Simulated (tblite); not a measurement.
## PbF2: single-point calculation

System: PbF2 (Fm-3m, 3 atoms in the cell).
Method: with the settings of its input (tblite 0.8.0).

The structure derives from an entry of the Crystallography Open Database. The geometry comes from this level: r2scan-rvv10. It belongs to a series of runs on one base structure; here: accuracy = 10.0.

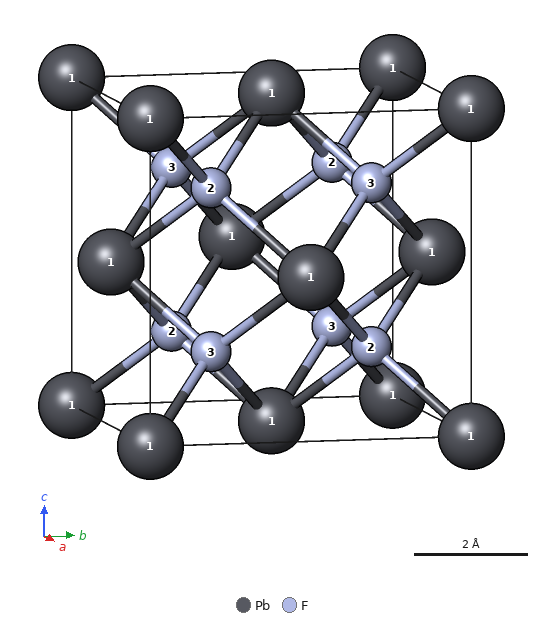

**Figure 1.** The input geometry (ball-and-stick view of the cell 4 times as large as that of the calculation, set on its symmetry axes, seen slightly off an axis; atoms are numbered from 1 in the order of the input). Near neighbours in the crystal (not all of them lie inside the picture): Pb has 8 F at 2.55 Å; F has 4 Pb at 2.55 Å.

### Summary

```tsv
quantity	value
outcome	converged
space group (tolerance 0.01 Å)	Fm-3m (225)
electrons treated	18
total energy	−326.4085 eV
band gap	3.66 eV
pressure	−6.94 GPa
hardware	1 thread of Arm Neoverse V1, 24 GiB of memory available, shared host
wall time	2.1 s
peak memory	0.11 GiB
```

### Remarks

Settings noted for this run: accuracy = 10.0.

### Input file
```python
import json
from ase import Atoms
from ase.build import make_supercell
from ase.units import Bohr, GPa, Hartree
from tblite.interface import Calculator

atoms = Atoms(['Pb', 'F', 'F'],
              cell=[[0.0, 2.94580828, 2.94580828], [2.94580828, 0.0, 2.94580828], [2.94580828, 2.94580828, 0.0]],
              scaled_positions=[[0.0, 0.0, 0.0], [0.25, 0.25, 0.25], [0.75, 0.75, 0.75]],
              pbc=True)
cluster = make_supercell(atoms, [[-2, 2, 2], [2, -2, 2], [2, 2, -2]])
calc = Calculator('GFN1-xTB', cluster.numbers, cluster.positions / Bohr, lattice=cluster.cell[:] / Bohr, periodic=cluster.pbc)
calc.set('temperature', 0.02 / Hartree)
calc.set('max-iter', 150)
calc.set('accuracy', 10.0)
res = calc.singlepoint()
levels = res.get('orbital-energies') * Hartree
nv = round(res.get('orbital-occupations').sum() / 2)
cells = len(cluster) // len(atoms)
out = {'energy_per_cell': res.get('energy') * Hartree / cells, 'homo': levels[nv - 1], 'lumo': levels[nv],
       'stress': (-res.get('virial') * Hartree / cluster.get_volume() / GPa).tolist(), 'charges': res.get('charges')[:len(atoms)].tolist(), 'electrons': 2 * nv / cells}
json.dump(out, open('results.json', 'w'))
for key, value in out.items():
    print(key, value)
```

Launched with:
```bash
python run.py
```

### The program's output
```
------------------------------------------------------------
  cycle        total energy    energy error   density error
------------------------------------------------------------
      1     -365.0469509446  -3.6469401E+02   9.0628679E-01
      2     -381.8845047729  -1.6837554E+01   2.3223489E-01
      3     -382.6866071281  -8.0210236E-01   2.1287745E-01
      4     -365.9131329768   1.6773474E+01   7.8628938E-01
      5     -381.7316401123  -1.5818507E+01   2.6186807E-01
      6     -383.8198281584  -2.0881880E+00   3.2057809E-02
      7     -383.8491125433  -2.9284385E-02   2.8249131E-03
      8     -383.8493210781  -2.0853472E-04   8.5076860E-05
      9     -383.8493193145   1.7635737E-06   2.5654849E-04
     10     -383.8493213903  -2.0758631E-06   1.8731786E-05
------------------------------------------------------------

 total:                                   1.355 sec
energy_per_cell -326.408501860755
homo -16.4082462348988
lumo -12.745755573902205
stress [[-6.9433843840724485, -6.973636465558621e-06, -6.973636460375479e-06], [-6.973636465514595e-06, -6.94338438407245, -6.973636460996107e-06], [-6.97363646044348e-06, -6.973636460974853e-06, -6.943384384072423]]
charges [0.6465346216160739, -0.3232664766109672, -0.32325985720094197]
electrons 18.0
```
